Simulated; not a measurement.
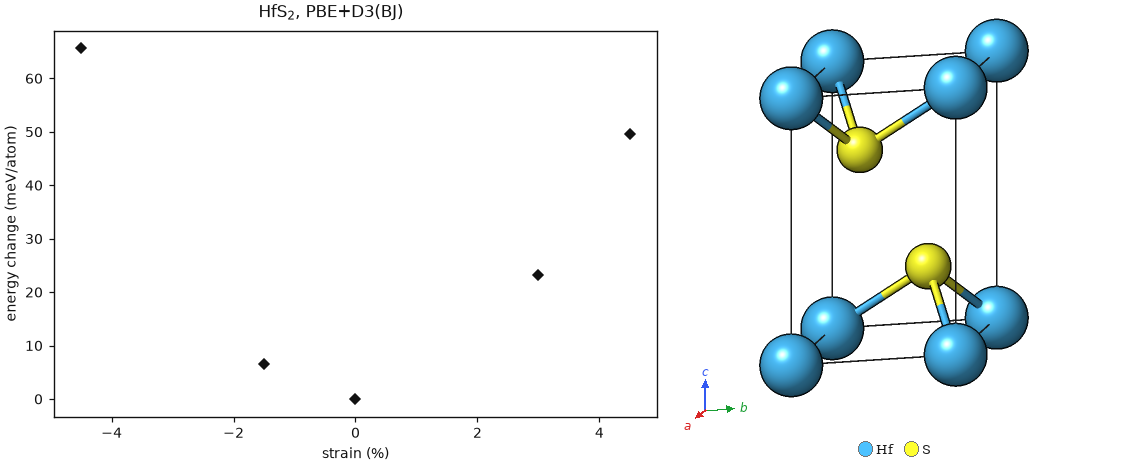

The picture above shows the energy change against strain for HfS₂, space group P-3m1 (No. 164). The cell is drawn beside the plot.

Cell as given: a = 3.606 Å, b = 3.606 Å, c = 5.770 Å, α = 90.00°, β = 90.00°, γ = 120.00°; 3 atoms.

Calculation: energy, stress and cell of a relaxed crystal along a series of strains, atoms and what the cell freedom names relaxed within the symmetry; plane waves with PAW datasets, Γ-centred k mesh; energies extrapolated to zero smearing. Level: PBE with D3(BJ), no spin polarisation.

| setting | value |
| --- | --- |
| wave cutoff | 420 eV |
| k mesh | 12×12×6 |
| occupations | Gaussian |
| smearing width | 0.02 eV |
| strain kind | isotropic |
| cell freedom | cell held, all vectors scaled |

The points at strain −3.0 % and 1.5 % are left out of the plot. What values does the calculation give there?

| strain (%) | energy change (meV/atom) |
| --- | --- |
| −3.0 | 27.64 |
| 1.5 | 6.11 |

Note: a crossing between the sampled k points may be missed.

Wall time of the runs with 3 atoms in the input: PBE+D3(BJ) single point, 2.2 s; PBE+D3(BJ) relaxation (6 runs), 7.7 to 12 s each. They ran on one thread of AMD EPYC 9R45 (Zen 5). This isn't a like-for-like benchmark. The hosts were shared, so the times are rough. The program was a development build.
